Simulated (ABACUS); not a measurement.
**HfS: 7 runs along one coordinate**

System: HfS (P-6m2, 2 atoms in the cell).
Method: Kohn-Sham DFT of a periodic cell, PBE, PseudoDojo NC SR 0.4.1 PBE standard, no spin polarisation (ABACUS 3.10.1).

The 7 runs differ only in the geometry, by an even scaling of the cell at fixed fractional positions. The structure derives from a Materials Project entry.

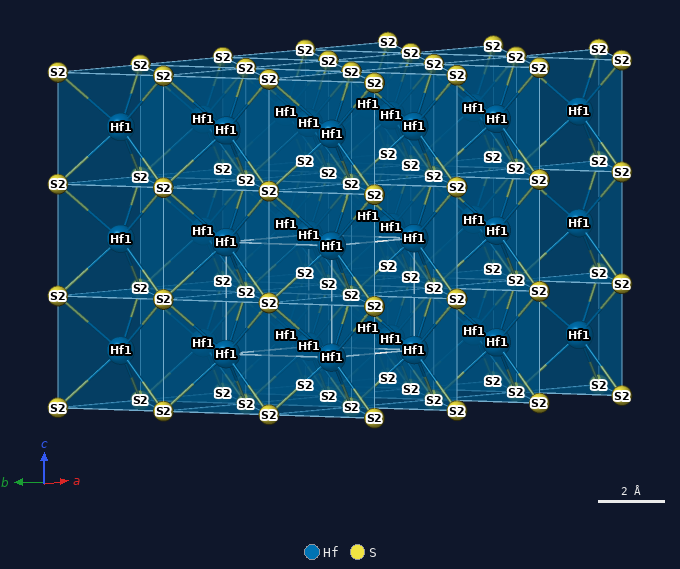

Figure 1. The structure of run 4 (polyhedral view of the cell of the calculation, repeated 3 × 2 × 2, seen at an oblique angle; polyhedra are completed across the faces of the cell; atoms are numbered from 1 in the order of the input).

### Input of run 4
```
INPUT_PARAMETERS
suffix              HfS
calculation         scf
basis_type          pw
pseudo_dir          ./
symmetry            1
dft_functional      pbe
ecutwfc             58
pseudo_rcut         10
nspin               1
nbands              13
ks_solver           dav
smearing_method     fd
smearing_sigma      0.00367493
scf_thr             1e-08
scf_nmax            100
mixing_type         broyden
mixing_beta         0.7
cal_force           1
cal_stress          1
kpar                4
```

### File STRU of run 4
```
ATOMIC_SPECIES
Hf 178.4900 Hf.upf
S 32.0600 S.upf

LATTICE_CONSTANT
1.8897261246

LATTICE_VECTORS
3.3851959966 0.0000000000 0.0000000000
-1.6925979983 2.9316657298 0.0000000000
0.0000000000 0.0000000000 3.4292359600

ATOMIC_POSITIONS
Direct

Hf
0.0
1
0.0000000000 0.0000000000 0.0000000000 1 1 1

S
0.0
1
0.6666666667 0.3333333333 0.5000000000 1 1 1
```

### File KPT of run 4
```
K_POINTS
0
Gamma
9 9 8 0 0 0
```

Command:
```bash
OMP_NUM_THREADS=1 mpirun -np 4 abacus > log
```

Run 3 differs from it as follows:
```diff
-3.3851959966 0.0000000000 0.0000000000
--1.6925979983 2.9316657298 0.0000000000
-0.0000000000 0.0000000000 3.4292359600
+3.3624758758 0.0000000000 0.0000000000
+-1.6812379379 2.9119895280 0.0000000000
+0.0000000000 0.0000000000 3.4062202601
```

### Results, with one run withheld

```tsv
run	volume per atom (Å³)	free energy per atom, from the lowest run given (meV)	pressure (GPa)
1	15.995	50.66	13.73
2	16.336	26.04	9.50
3	16.676	?	?
4	17.016	1.53	2.27
5	17.357	0.00	−0.81
6	17.697	4.67	−3.57
7	18.037	14.92	−6.06
```

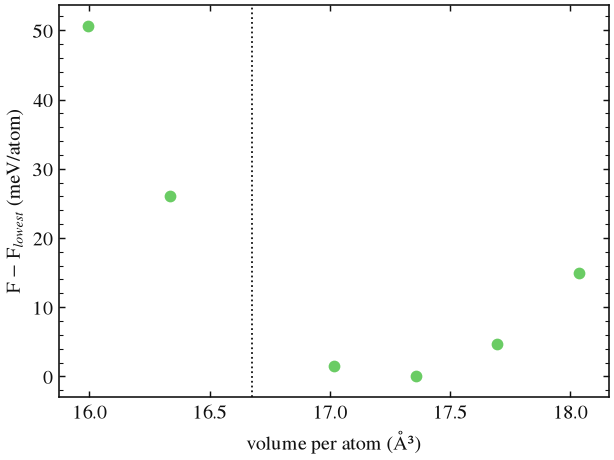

Figure 2. Free energy per atom of the runs given; the dotted line marks run 3.

What should run 3 give?

A cubic polynomial in V^(−2/3) (the Birch–Murnaghan form), fitted to the 6 runs given, misses them by at most 0.01 meV per atom. With x = V^(−2/3) − 0.15097 Å⁻², it reads F = 1.117 + 2109 x + 8.2716e+05 x² + 7.3378e+05 x³ (meV per atom). At run 3 it gives 9.97 meV per atom, and the run itself gives 9.95. The slope of the fit gives a pressure −dF/dV of 5.71 GPa there, and the run prints 5.69 GPa. The fit has its minimum at 17.266 Å³ per atom, where V d²F/dV² gives 152 GPa. Cell shape and fractional positions are held, so this is the stiffness under even scaling; the relaxed bulk modulus wasn't computed.

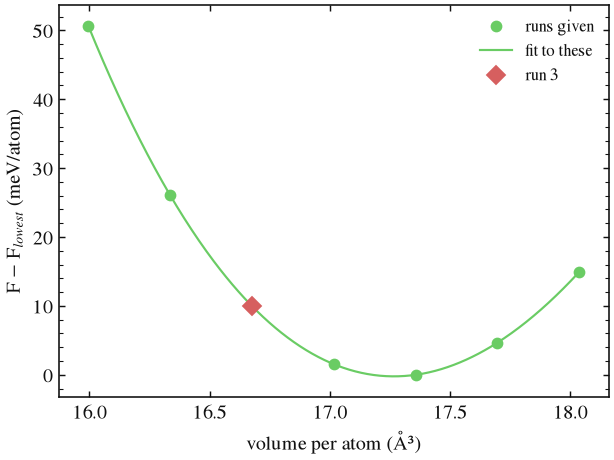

Figure 3. The fit and the withheld run.

### Some lines of the output (run 3)
```
[...]
                          Volume (Bohr^3) = 225.07
                             Volume (A^3) = 33.3519
 E_Fermi        1.1529341819         15.6864742932
 E_Fermi        1.1368834973         15.4680935257
 E_Fermi        1.1430645123         15.5521905484
 E_Fermi        1.1423540492         15.5425242023
 E_Fermi        1.1422459313         15.5410531825
 E_Fermi        1.1423332629         15.5422413900
 E_KS(sigma->0) -135.1191391629      -1838.3902014708
 E_Fermi        1.1423148071         15.5419902866
 final etot is -1838.3907061 eV
 EFERMI = 15.541990287 eV
 TOTAL-PRESSURE: 56.895166 KBAR
 !FINAL_ETOT_IS -1838.3907061211991731 eV
```

Notes: Spin–orbit coupling is left out, which matters for Hf.

Run times: 7 timed runs behind this (PBE equation of state; inputs of 2 atoms) needed 5.4 to 6.7 s of wall time each (median 5.6 s), on 4 MPI ranks of Intel Xeon Platinum 8175M (Skylake/Cascade Lake). The hosts were shared with other jobs, which can slow a run.
